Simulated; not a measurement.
System: zincblende BP, space group F-43m, 2 atoms in the primitive cell, relaxed with r2SCAN; unstrained, cubic a = 4.537 Å. The cell is sheared in the xy plane (engineering strain), and the atoms are relaxed again with r2SCAN. Points keep the names of the unstrained cell; those that the strain makes unlike carry their directions on the cubic axes x, y, z. Level of theory: PBE, built-in PAW set, no spin polarisation, no spin-orbit coupling, 10×10×10 k mesh, 420 eV cutoff, Fermi-Dirac smearing of 0.02 eV.

At 0 % the lowest conduction levels at the points plotted lie 1.33 eV (X [001]), 1.33 eV (X [100]/[010]) and 3.41 eV (Γ) above the valence top at Γ.

How does each level move from −5.75 % to +4.52 %?

X [001] goes from 0.64 through a maximum of 1.33 eV near 0 % to 0.81 eV, X [100]/[010] goes from 1.08 through a maximum of 1.33 eV near 0 % to 1.14 eV and Γ goes from 2.69 through a maximum of 3.41 eV near 0 % to 2.84 eV. Unstrained, the X points are equivalent. At −5.75 % the lowest conduction level is 0.64 eV at X [001] and 1.08 eV at X [100]/[010] above the valence top, a splitting of 0.44 eV, or 77 meV for each 1 % of strain on average.

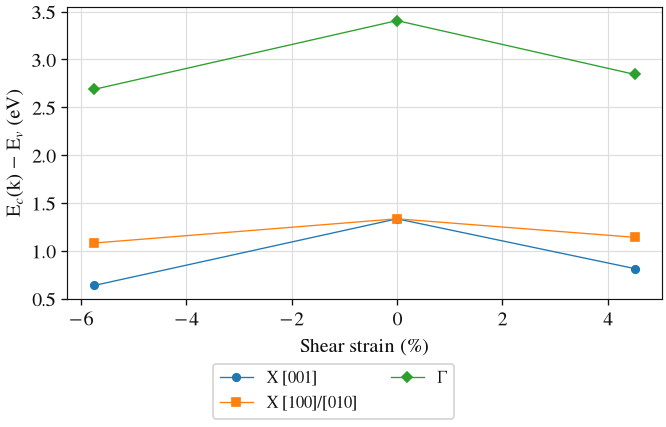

Lowest conduction level at each named k point, counted from the valence-band top at Γ.

| strain | X [001] (eV) | X [100]/[010] (eV) | Γ (eV) |
| --- | --- | --- | --- |
| −5.75 % | 0.64 | 1.08 | 2.69 |
| 0 % | 1.33 | 1.33 | 3.41 |
| +4.52 % | 0.81 | 1.14 | 2.84 |

The smallest gap over all k points computed is 0.64, 1.24 and 0.81 eV in turn; it lies up to 0.10 eV under the lowest value plotted. The strain splits the threefold valence top at Γ, and levels count from its highest part. LDA, GGA and most meta-GGA functionals understate gaps. The usual form of BP is zincblende.

Cost: 3 timed runs behind this (PBE single point; inputs of 2 atoms) needed 0.54 to 2.3 s of wall time each, on 4 threads of Arm Neoverse N1 or Arm Neoverse V2. Launch command of the longest: `dft run input.yaml --threads 4 --pin off --max-ram 3686MiB --backend cpu --events-out ev --progress --plain --runs-dir out`. The hosts were shared with other jobs. The program was a development build.
